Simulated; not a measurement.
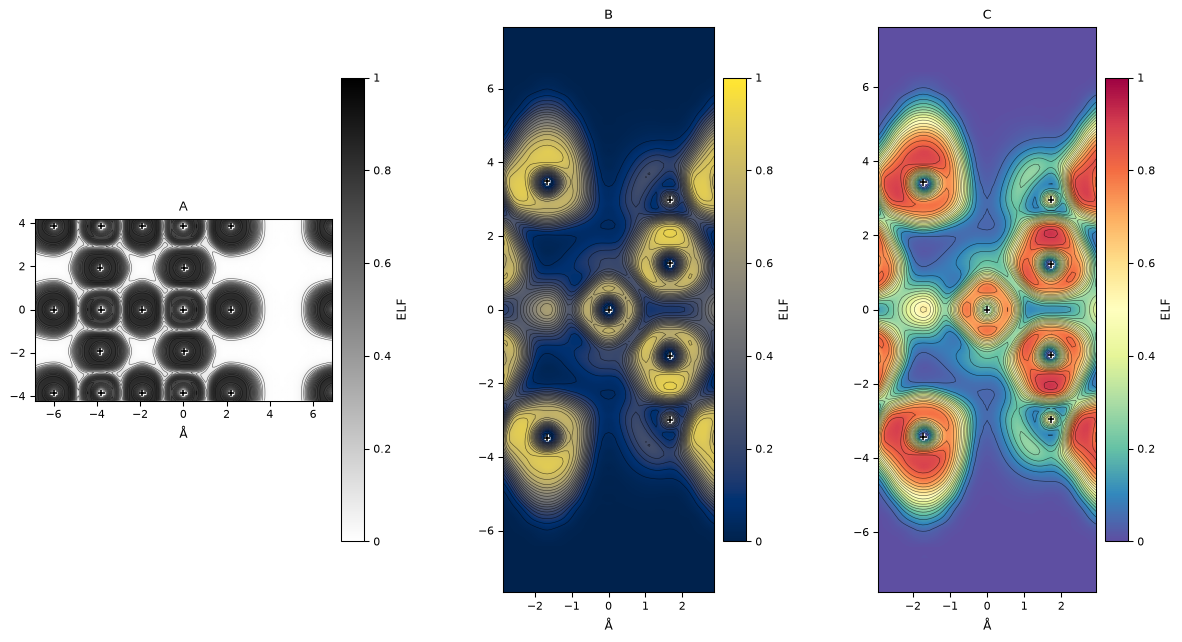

The ELF of 3 systems, each on a plane through atoms (crosses mark nuclei in the plane).

Theory: DFT, PBE, plane waves, PAW.

System 1: Si2MoN4 (slab), the (110) plane of the calculation cell, a cut from vacuum to vacuum. Started from the MoSi2N4-type monolayer prototype, which need not be the ambient phase; changed on purpose from its base cell (hydrostatic strain +3.0%); computed without spin polarisation.

```cif
data_structure
_symmetry_space_group_name_H-M 'P 1'
_symmetry_Int_Tables_number 1
_cell_length_a 2.9798
_cell_length_b 2.9798
_cell_length_c 37.6741
_cell_angle_alpha 90.000
_cell_angle_beta 90.000
_cell_angle_gamma 120.000
_cell_volume 289.71
loop_
_atom_site_label
_atom_site_type_symbol
_atom_site_fract_x
_atom_site_fract_y
_atom_site_fract_z
_atom_site_occupancy
Mo1 Mo 0.00000 0.00000 0.34506 1
N1 N 0.33333 0.66667 0.37751 1
N2 N 0.33333 0.66667 0.31262 1
Si1 Si 0.33333 0.66667 0.42370 1
Si2 Si 0.33333 0.66667 0.26643 1
N3 N 0.66667 0.33333 0.43601 1
N4 N 0.66667 0.33333 0.25412 1
```

System 2: Si2WN4 (slab), the (110) plane of the calculation cell, a cut from vacuum to vacuum. Started from the MoSi2N4-type monolayer prototype, which need not be the ambient phase; not relaxed (largest force 0.3 eV/Å).

```yaml
crystal:
  lattice:
    - [2.89579, 0.00000, 0.00000]
    - [-1.44789, 2.50783, 0.00000]
    - [0.00000, 0.00000, 37.76079]
  atoms:
    - { symbol: W, position: [0.00000, 0.00000, 0.34427] }
    - { symbol: N, position: [0.33333, 0.66667, 0.37741] }
    - { symbol: N, position: [0.33333, 0.66667, 0.31114] }
    - { symbol: Si, position: [0.33333, 0.66667, 0.42336] }
    - { symbol: Si, position: [0.33333, 0.66667, 0.26519] }
    - { symbol: N, position: [0.66667, 0.33333, 0.43641] }
    - { symbol: N, position: [0.66667, 0.33333, 0.25214] }
```

System 3: Ta2O5, the (100) plane of the conventional cell. Space group Cmmm; a cell that goes back to a database of computed crystals (as listed there, or changed since), not necessarily the ambient phase; started from the database structure prototype, which need not be the ambient phase; computed pressure about 5 GPa in this cell.

```xyz
14
Lattice="3.8378 0.0000 -0.0299 0.1016 0.0000 13.0334 0.0000 -3.8579 0.0000" Properties=species:S:1:pos:R:3 pbc="T T T"
Ta    0.0148    0.0000    1.8992
Ta    1.9845    0.0000    8.4010
Ta    1.9549    0.0000    4.6025
Ta    0.0868    0.0000   11.1342
O     0.0153   -1.9289    1.9482
O     1.9850   -1.9289    8.4500
O     1.9545   -1.9289    4.5535
O     3.9242   -1.9289   11.0553
O     1.9377    0.0000    2.3975
O     0.0696    0.0000    8.9292
O     0.0320    0.0000    4.1042
O     2.0017    0.0000   10.6060
O     0.0000    0.0000    0.0000
O     1.9697    0.0000    6.5018
```

Q: Which map belongs to which system?

A: Panel A is system 3, Ta2O5: the plane holds Ta and O. Ta–O (1.90 Å): the ELF peaks at about 0.80 in the valence shell of O, 0.5 Å from its nucleus, and drops to about 0.25 between the two atoms: no shared electron pair shows on this line. Panel B is system 2, Si2WN4: the plane holds W, N and Si. Si–N (1.74 Å): the ELF peaks at about 0.90 between the atoms, as expected for a polar covalent bond. Panel C is system 1, Si2MoN4: the plane holds Mo, N and Si. Si–N (1.74 Å): the ELF peaks at about 0.90 between the atoms (a shared but strongly polarised pair).

Timing: 3 timed runs behind this (PBE single point; inputs of 7 atoms) took 8.1 to 9.6 s of wall time each, on 2 threads of AMD EPYC 7R13 (Zen 3). Launch command of the longest: `dft run input.yaml --threads 2 --pin off --max-ram 29491MiB --backend cpu --events-out ev --progress --plain --runs-dir out`. The hosts were shared, and the program was a development build.
